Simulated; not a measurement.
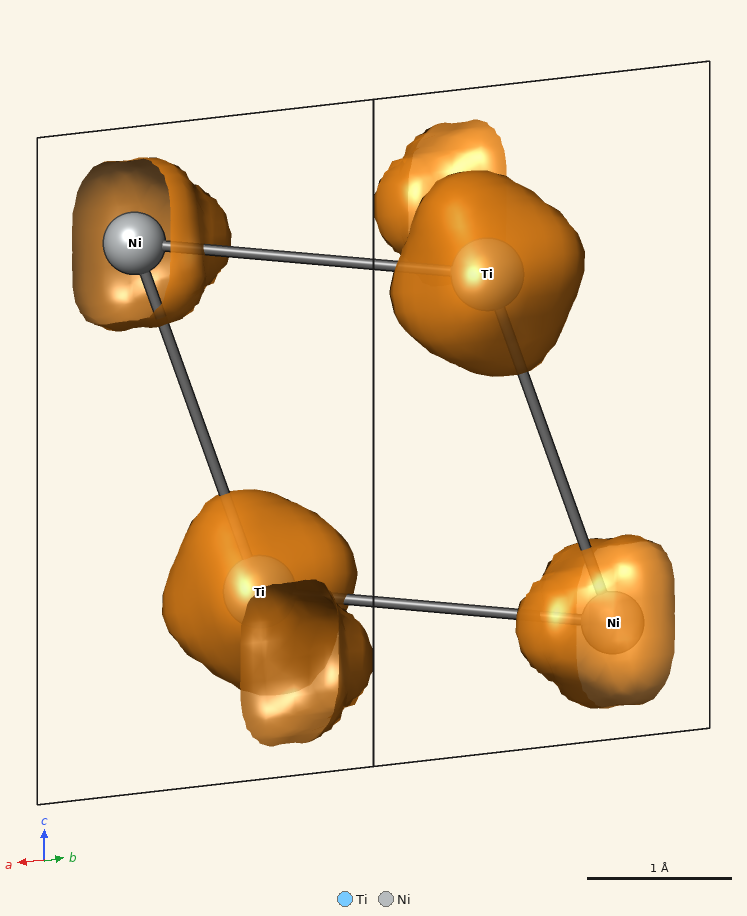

*TiNi. Density of the Kohn–Sham states from −1.2 to 0.0 eV about the Fermi level (the filled states just under the Fermi level), scaled to one electron a cell: orange surface at 0.04 1/Å³, in the conventional cell seen along [110].*

Space group P2_1/m; spin-polarised.

Computed with DFT PBE, scalar-relativistic, plane waves, PAW.

In a PAW calculation such maps are meaningful between the atoms, not at the nuclei.

```
CELL_PARAMETERS angstrom
2.88370 0.00000 0.00000
0.00000 4.10620 0.00000
-0.64457 0.00000 4.62268
ATOMIC_POSITIONS crystal
Ti 0.41130 0.75000 0.71840
Ti 0.58870 0.25000 0.28160
Ni 0.96130 0.25000 0.82520
Ni 0.03870 0.75000 0.17480
```

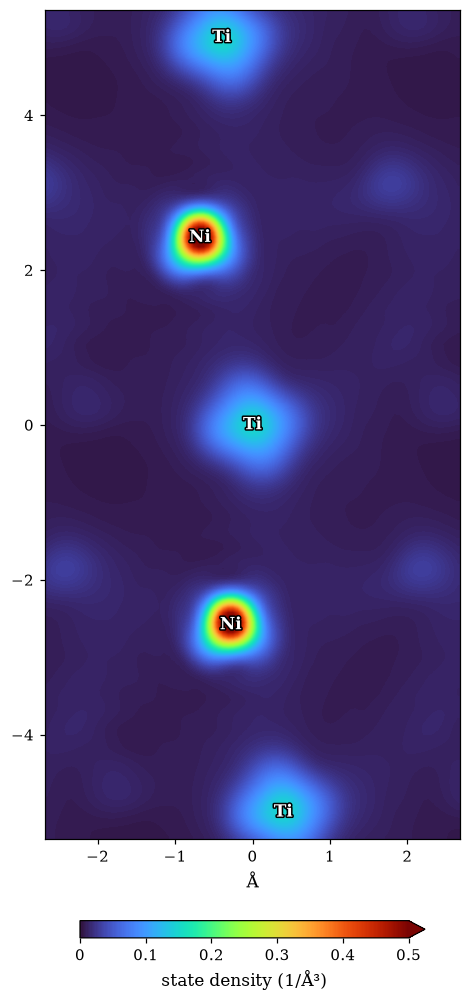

Second picture: a map on the (11̄0) plane of the conventional cell.

> Describe these states.

Löwdin projections on the PAW files' atomic orbitals give Ti 3d (55 %) and Ni 3d (35 %).
In space (atomic cells sized by Bader volumes) the density divides as Ni about 60 % and Ti about 40 %.

Run time: 3 min on 2 threads of Arm Neoverse N1 (shared host), peak memory 1.2 GiB.
